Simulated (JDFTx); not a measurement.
## Cs: 7 runs along one coordinate

System: Cs (Im-3m, 1 atom in the cell).
Method: Kohn-Sham DFT of a periodic cell, PBE, PseudoDojo-SR-PBE-0.5-standard, no spin polarisation (JDFTx 1.7.0 (patched build)).

The 7 runs differ only in the geometry, by an even scaling of the cell at fixed fractional positions. The structure derives from a Materials Project entry.

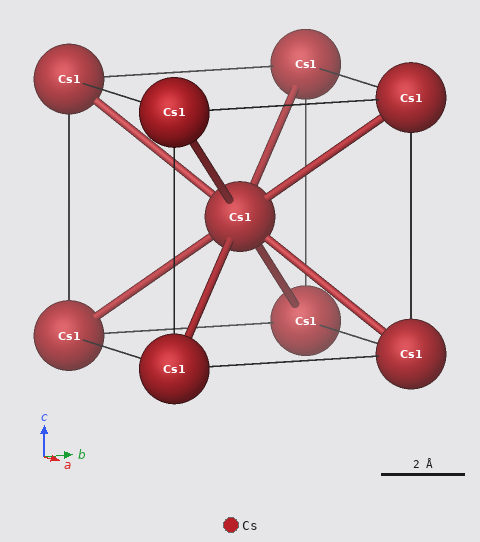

Figure 1. The structure of run 4 (ball-and-stick view of the cell 2 times as large as that of the calculation, set on its symmetry axes, seen slightly off an axis; atoms are numbered from 1 in the order of the input).

**Input of run 4**
```
lattice \
   -5.9119421565     5.9119421565     5.9119421565 \
    5.9119421565    -5.9119421565     5.9119421565 \
    5.9119421565     5.9119421565    -5.9119421565
coords-type Lattice
ion Cs     0.0000000000     0.0000000000     0.0000000000 1

ion-species pseudo/Cs.upf
elec-cutoff 25
elec-ex-corr gga-PBE
kpoint-folding 6 6 6
elec-smearing Fermi 0.0018374661
elec-n-bands 10
electronic-SCF nIterations 100 energyDiffThreshold 1e-08
electronic-minimize nIterations 30 energyDiffThreshold 1e-7
forces-output-coords Cartesian

dump-name run.$VAR
dump End Ecomponents EigStats BandEigs Kpoints Forces Stress
```

Command:
```bash
jdftx -c 1 -i Cs.in -o Cs.out
```

Lattice vectors (Å) and fractional positions of run 4:
```
  -3.128465    3.128465    3.128465
   3.128465   -3.128465    3.128465
   3.128465    3.128465   -3.128465
Cs  0.000000  0.000000  0.000000
```

Run 2 differs from it as follows:
```diff
-   -5.9119421565     5.9119421565     5.9119421565 \
-    5.9119421565    -5.9119421565     5.9119421565 \
-    5.9119421565     5.9119421565    -5.9119421565
+   -5.8320412516     5.8320412516     5.8320412516 \
+    5.8320412516    -5.8320412516     5.8320412516 \
+    5.8320412516     5.8320412516    -5.8320412516
```

**Results, with one run withheld**

| run | volume per atom (Å³) | free energy per atom, from the lowest run given (meV) | pressure (GPa) |
| --- | --- | --- | --- |
| 1 | 115.128 | 0.00 | 0.04 |
| 2 | 117.578 | ? | ? |
| 3 | 120.027 | 0.08 | −0.04 |
| 4 | 122.477 | 0.99 | −0.08 |
| 5 | 124.926 | 2.39 | −0.11 |
| 6 | 127.376 | 4.26 | −0.14 |
| 7 | 129.825 | 6.55 | −0.16 |

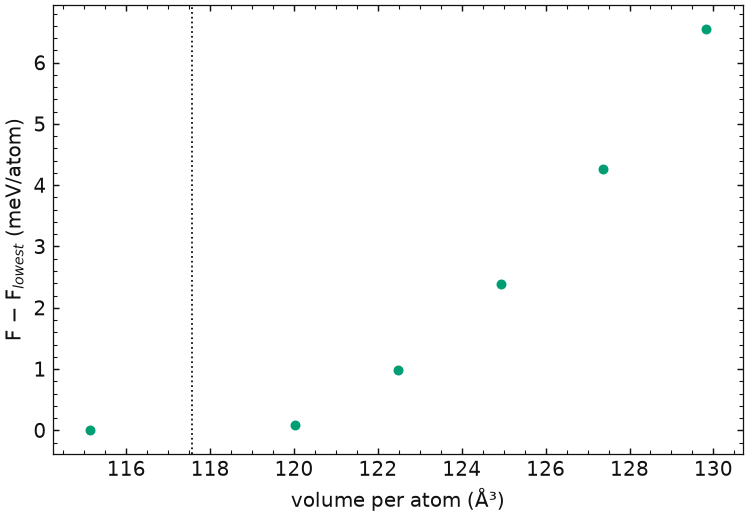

Figure 2. Free energy per atom of the runs given; the dotted line marks run 2.

Fit the runs given and predict run 2.

A cubic polynomial in V^(−2/3) (the Birch–Murnaghan form), fitted to the 6 runs given, misses them by at most 0.01 meV per atom. With x = V^(−2/3) − 0.04040 Å⁻², it reads F = 1.3222 − 2425.2 x + 9.3356e+05 x² − 5.6869e+06 x³ (meV per atom). At run 2 it gives −0.26 meV per atom, and the run itself gives −0.26. The slope of the fit gives a pressure −dF/dV of 0.00 GPa there, and the run prints −0.01 GPa. The fit has its minimum at 117.373 Å³ per atom, where V d²F/dV² gives 1.92 GPa: the bulk modulus at this level, since symmetry fixes the shape and the positions.

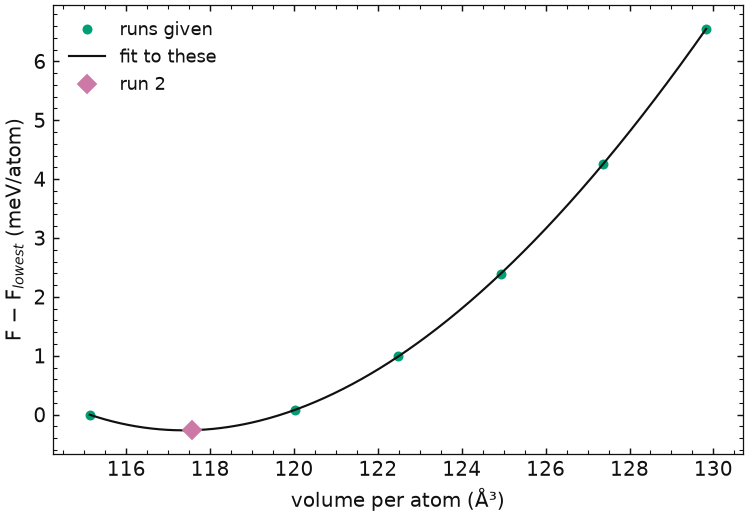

Figure 3. The fit and the withheld run.

**Some lines of the output (run 2)**
```
[...]
unit cell volume = 793.454
     Etot =      -20.4411265073189874
        F =      -20.4417944349632101
	HOMO-LUMO gap: +0.005058
	Optical gap  : +0.051746 at state 7 ( [ +0.166667 +0.166667 +0.166667 ] spin 0 )
```

Notes on the run: WARNING: large normalization error in atomic orbital 2s (integral: 0.961980).

Time and hardware: 7 timed runs behind this (PBE equation of state) needed 34 to 48 s of wall time each (median 39 s), on one thread of Arm Neoverse V1. The hosts were shared with other jobs.
